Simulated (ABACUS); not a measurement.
# Energy of Mo along an even scaling of the cell

System: Mo (Im-3m, 1 atom in the cell).
Method: Kohn-Sham DFT of a periodic cell, BLYP, PseudoDojo NC SR 0.4.1 PBE standard, no spin polarisation (ABACUS 3.10.1).

The 7 runs differ only in the geometry, by an even scaling of the cell at fixed fractional positions. The structure derives from a Materials Project entry.

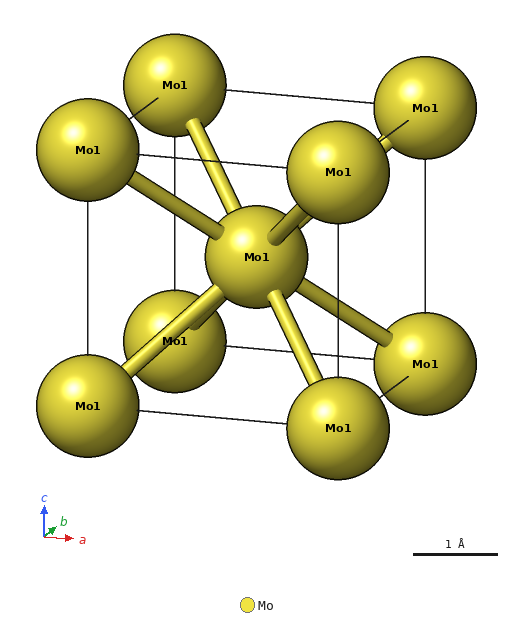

Figure 1. The structure of run 4 (ball-and-stick view of the cell 2 times as large as that of the calculation, set on its symmetry axes, seen slightly off an axis; atoms are numbered from 1 in the order of the input).

## Input file of run 4
```
INPUT_PARAMETERS
suffix              Mo
calculation         scf
basis_type          lcao
pseudo_dir          ./
orbital_dir         ./
symmetry            1
dft_functional      GGA_X_B88+GGA_C_LYP
ecutwfc             100
pseudo_rcut         10
nspin               1
nbands              11
ks_solver           genelpa
smearing_method     fd
smearing_sigma      0.00367493
scf_thr             1e-07
scf_nmax            100
mixing_type         broyden
mixing_beta         0.7
cal_force           1
cal_stress          1
out_mul             1
```

## File STRU of run 4
```
ATOMIC_SPECIES
Mo 95.9500 Mo.upf

NUMERICAL_ORBITAL
Mo_confined-atom_7au_3s2p2d1f.orb

LATTICE_CONSTANT
1.8897261246

LATTICE_VECTORS
-1.5838089719 1.5838089719 1.5838089719
1.5838089719 -1.5838089719 1.5838089719
1.5838089719 1.5838089719 -1.5838089719

ATOMIC_POSITIONS
Cartesian

Mo
0.0
1
0.0000000000 0.0000000000 0.0000000000 1 1 1
```

## File KPT of run 4
```
K_POINTS
0
Gamma
11 11 11 0 0 0
```

Command:
```bash
OMP_NUM_THREADS=1 mpirun -np 4 abacus > log
```

Lattice vectors (Å) and fractional positions of run 4:
```
  -1.583809    1.583809    1.583809
   1.583809   -1.583809    1.583809
   1.583809    1.583809   -1.583809
Mo  0.000000  0.000000  0.000000
```

Run 5 differs from it as follows:
```diff
--1.5838089719 1.5838089719 1.5838089719
-1.5838089719 -1.5838089719 1.5838089719
-1.5838089719 1.5838089719 -1.5838089719
+-1.5942980787 1.5942980787 1.5942980787
+1.5942980787 -1.5942980787 1.5942980787
+1.5942980787 1.5942980787 -1.5942980787
```

## Results, with one run withheld

| run | volume per atom (Å³) | free energy per atom, from the lowest run given (meV) | pressure (GPa) |
| --- | --- | --- | --- |
| 1 | 14.938 | 120.28 | 27.30 |
| 2 | 15.256 | 73.01 | 20.50 |
| 3 | 15.574 | 38.54 | 14.36 |
| 4 | 15.892 | 15.62 | 8.84 |
| 5 | 16.209 | ? | ? |
| 6 | 16.527 | 0.00 | −0.66 |
| 7 | 16.845 | 5.47 | −4.73 |

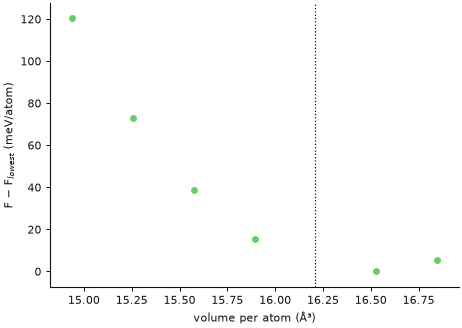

Figure 2. Free energy per atom of the runs given; the dotted line marks run 5.

Fit the runs given and predict run 5.

A cubic polynomial in V^(−2/3) (the Birch–Murnaghan form), fitted to the 6 runs given, misses them by at most 0.02 meV per atom. With x = V^(−2/3) − 0.15872 Å⁻², it reads F = 20.197 + 9458.6 x + 1.1053e+06 x² + 5.6628e+05 x³ (meV per atom). At run 5 it gives 3.12 meV per atom, and the run itself gives 3.12. The slope of the fit gives a pressure −dF/dV of 3.86 GPa there, and the run prints 3.85 GPa. The fit has its minimum at 16.478 Å³ per atom, where V d²F/dV² gives 226 GPa: the bulk modulus at this level, since symmetry fixes the shape and the positions.

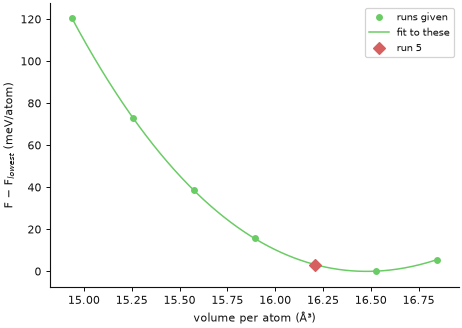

Figure 3. The fit and the withheld run.

## Some lines of the output (run 5)
```
[...]
                             Volume (A^3) = 16.2094
 E_Fermi        1.6031916056         21.8125408218
 E_Fermi        1.5337045456         20.8671208691
 E_Fermi        1.5422122169         20.9828736744
 E_Fermi        1.5401281646         20.9545186883
 E_Fermi        1.5403188749         20.9571134349
 E_Fermi        1.5402906486         20.9567293964
 E_Fermi        1.5402874018         20.9566852226
 E_KS(sigma->0) -140.2840094601      -1908.6618669427
 E_Fermi        1.5402877226         20.9566895874
 final etot is -1908.6665609 eV
 EFERMI = 20.956689587 eV
 TOTAL-PRESSURE: 38.505559 KBAR
 !FINAL_ETOT_IS -1908.6665609372089421 eV
```

Notes: Points of doubt noted for this run: home made orbitals.

Timing: 7 timed runs behind this (BLYP equation of state) took 2.9 to 3.2 s of wall time each (median 3 s), on 4 MPI ranks of AMD EPYC 9R14 (Zen 4). The hosts were shared, so the times are rough.
